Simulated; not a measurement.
A periodic structure is given below.

```
Si O
1.0
     4.09650    0.00000    0.00000
     0.00000    4.09650    0.00000
     0.00000    0.00000    2.66780
Si O
2 4
Direct
  0.00000 0.00000 0.00000
  0.50000 0.50000 0.50000
  0.30670 0.30670 0.00000
  0.19330 0.80670 0.50000
  0.69330 0.69330 0.00000
  0.80670 0.19330 0.50000
```

Q: Characterise the structure given above.

A: The material is SiO2. The symmetry is that of P4_2/mnm (No. 136), on a primitive tetragonal lattice. The structure is of the kind named rutile. In the cell are 2 Si, 4 O, which makes 2 formula units. Si is surrounded by six O in a distorted octahedral arrangement at 1.74 to 1.78 Å. Around each O lie three Si at 1.74 to 1.78 Å. The bonds build a three-dimensional framework.

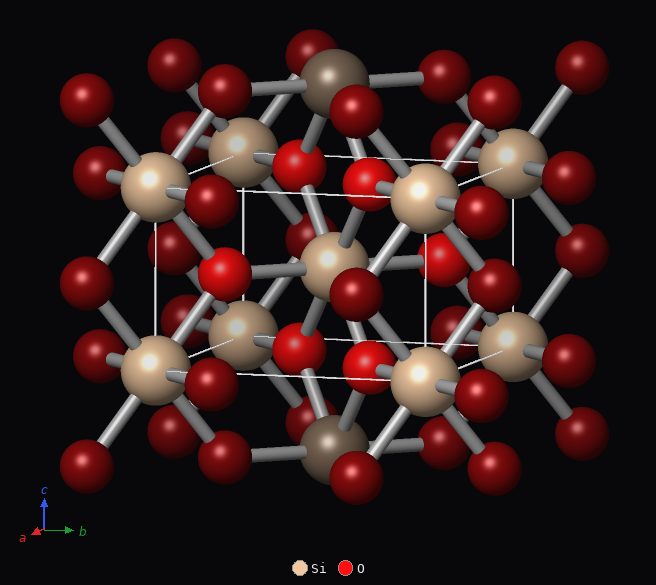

Shown here is a ball-and-stick view of the crystal, taken slightly off an axis. Lines trace the edges of the conventional unit cell. Periodic images bonded to atoms of the box are shown as well, in fainter colours.

The structure was taken from a structure as deposited in the Crystallography Open Database. The cell was then strained or its atoms displaced on purpose. It went into a calculation with the program.

At this level of theory the cell isn't at rest (compressed, at 25 GPa), so its distances can differ from those at equilibrium, the more so the softer the solid.

Run time: the run behind this (6 atoms in its input) took 21 s (wall time) on 2 threads of Intel Xeon Platinum 8488C (Sapphire Rapids), with a peak memory of 0.6 GiB. The command was `dft run input.yaml --threads 2 --pin off --max-ram 6144MiB --backend cpu --events-out ev --progress --plain --runs-dir out`. The host was shared, and the program was a development build.
